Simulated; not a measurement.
Take the following structure.

Space group P-3m1 (No. 164). a = 2.821 Å, b = 2.821 Å, c = 4.240 Å, α = 90.00°, β = 90.00°, γ = 120.00°
```csv
atom,site,symmetry,x,y,z
Co,1a,-3m.,0.0000,0.0000,0.0000
O,2d,3m.,0.3333,0.6667,0.2000
```

Characterise the structure given above.

Formula: CoO2. The symmetry is that of P-3m1 (No. 164), on a primitive hexagonal lattice. Prototype: cadmium iodide (CdI₂, 1T) type. Content of the cell: 1 Co, 2 O (Z = 1). The Co atoms are each bonded to six O in a distorted octahedral arrangement at 1.84 Å. Each O is bonded to three Co in a trigonal pyramidal arrangement at 1.84 Å. The bonds build CoO2 layers parallel to (001).

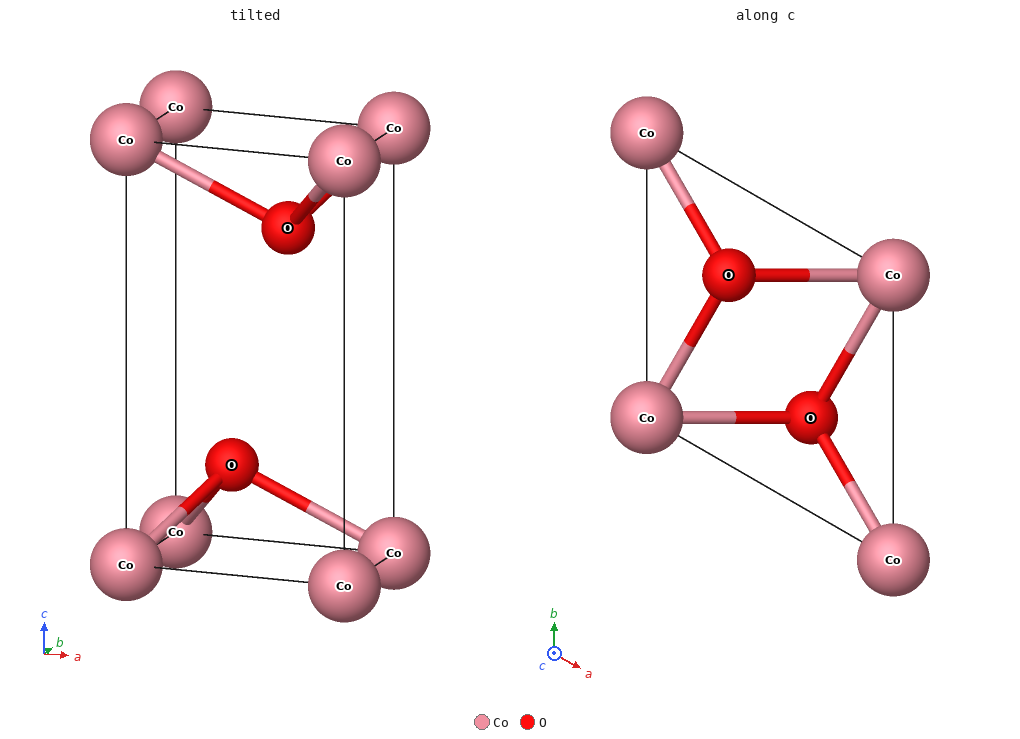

Structure drawing (ball-and-stick), viewed slightly off an axis and along the c axis. The outline marks the conventional unit cell.

The structure was taken from a structure as deposited in the Crystallography Open Database. Earlier steps of the study may have refined or changed the cell and positions. It went into a calculation with the program.

At this level of theory the cell isn't at rest (compressed, at 13 GPa and force components up to 1.4 eV/Å), so its distances can differ from those at equilibrium, the more so the softer the solid.

Run time: the run behind this (3 atoms in its input) took 38 s of wall time on one thread (processor not recorded). The program was a development build.
